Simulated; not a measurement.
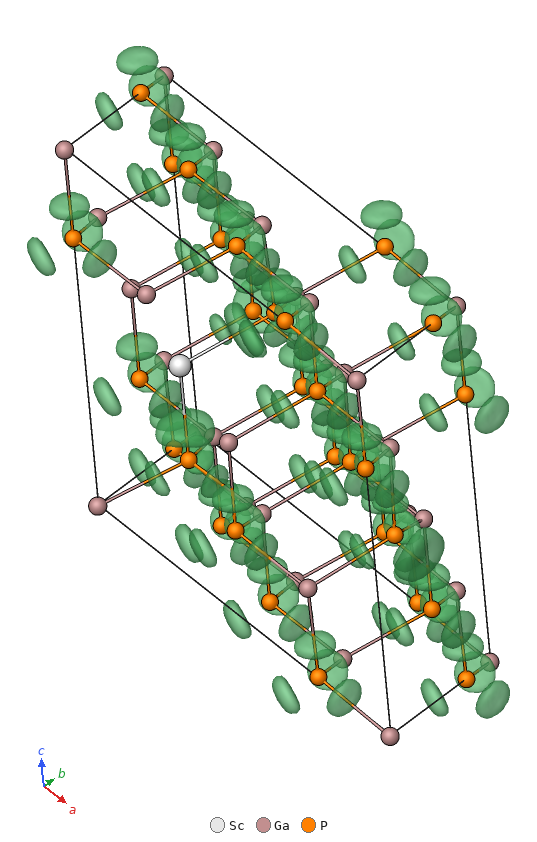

*ScGa15P16 (cell with a defect). Isosurface of the ELF at 0.85 (green), seen slightly off an axis. Core shells and regions of very low density are left out. Sticks mark near contacts.*

Theory: DFT PBEsol, scalar-relativistic, plane waves, PAW.

Core electrons are frozen (PAW), and the valence fields are smoothed inside the atomic spheres.

Input

```
crystal:
  lattice:
    - [5.4384489087, -5.4384489087, 5.4384489087]
    - [-5.4384489087, 5.4384489087, 5.4384489087]
    - [-5.4384489087, -5.4384489087, -5.4384489087]
  atoms:
    - { symbol: Sc, position: [0.25, 0.25, 0.5] }
    - { symbol: Ga, position: [0.5, 0.25, 0.25] }
    - { symbol: Ga, position: [0.75, 0.25, 0.0] }
    - { symbol: Ga, position: [0.0, 0.5, 0.5] }
    - { symbol: Ga, position: [0.25, 0.5, 0.25] }
    - { symbol: Ga, position: [0.0, 0.25, 0.75] }
    - { symbol: Ga, position: [0.75, 0.75, 0.5] }
    - { symbol: Ga, position: [0.5, 0.5, 0.0] }
    - { symbol: Ga, position: [0.75, 0.5, 0.75] }
    - { symbol: Ga, position: [0.0, 0.75, 0.25] }
    - { symbol: Ga, position: [0.5, 0.0, 0.5] }
    - { symbol: Ga, position: [0.25, 0.75, 0.0] }
    - { symbol: Ga, position: [0.75, 0.0, 0.25] }
    - { symbol: Ga, position: [0.5, 0.75, 0.75] }
    - { symbol: Ga, position: [0.0, 0.0, 0.0] }
    - { symbol: Ga, position: [0.25, 0.0, 0.75] }
    - { symbol: P, position: [0.25, 0.0, 0.5] }
    - { symbol: P, position: [0.5, 0.0, 0.25] }
    - { symbol: P, position: [0.75, 0.0, 0.0] }
    - { symbol: P, position: [0.0, 0.25, 0.5] }
    - { symbol: P, position: [0.25, 0.25, 0.25] }
    - { symbol: P, position: [0.0, 0.0, 0.75] }
    - { symbol: P, position: [0.75, 0.5, 0.5] }
    - { symbol: P, position: [0.5, 0.25, 0.0] }
    - { symbol: P, position: [0.75, 0.25, 0.75] }
    - { symbol: P, position: [0.0, 0.5, 0.25] }
    - { symbol: P, position: [0.5, 0.75, 0.5] }
    - { symbol: P, position: [0.25, 0.5, 0.0] }
    - { symbol: P, position: [0.75, 0.75, 0.25] }
    - { symbol: P, position: [0.5, 0.5, 0.75] }
    - { symbol: P, position: [0.0, 0.75, 0.0] }
    - { symbol: P, position: [0.25, 0.75, 0.75] }
  host:
    lattice:
      - [0.0, 2.7192244544, 2.7192244544]
      - [2.7192244544, 0.0, 2.7192244544]
      - [2.7192244544, 2.7192244544, 0.0]
    atoms:
      - { symbol: Ga, position: [0.0, 0.0, 0.0] }
      - { symbol: P, position: [0.25, 0.25, 0.25] }
basis:
  ecutwfc: 420
  xc_grid: 2
kpoints:
  mp_grid: { grid: [2, 2, 2], shift: [0.5, 0.5, 0.5] }
hamiltonian:
  xc: pbesol
scf:
  occupations: { method: gaussian, width: 0.02 }
output:
  forces: true
  stress: false
  eigenvalues: true
  charged_corrections: { defect_position: [0.25, 0.25, 0.5] }
  write_density: true
  write_potential: true
  elf: true
  volumetric_format: npy
relax:
  adjacent_minimum: "off"
  f_tol: 0.03
  max_steps: 40
```

Command:

```sh
dft run input.yaml --threads 8 --pin off --max-ram 16384MiB --backend cpu --events-out ev --progress --plain --runs-dir out
```

The fields are those of the run's last geometry, not of the input's.

Where are the electrons localised?

At this value the surface marks out 60 lobes of the valence shell of P pointing towards Ga (polar bonds) and four lobes of the valence shell of P pointing towards Sc (polar bonds), counted in one cell of 32 atoms. Regions shared between cells count once.

Values along the shortest contacts:
Ga–P (2.34 Å): the ELF peaks at about 0.90 in the valence shell of P, 0.7 Å from its nucleus, and is about 0.75 at the midpoint. Sc–P (2.50 Å): the ELF peaks at about 0.95 in the valence shell of P, 0.7 Å from its nucleus, and is about 0.65 at the midpoint.

Cost: the PBEsol relaxation behind this (32 atoms in its input) took 23 s of wall time on 8 threads of Arm Neoverse V1, with a peak memory of 1.5 GiB. The machine was shared, so the time is rough. The program was a development build.
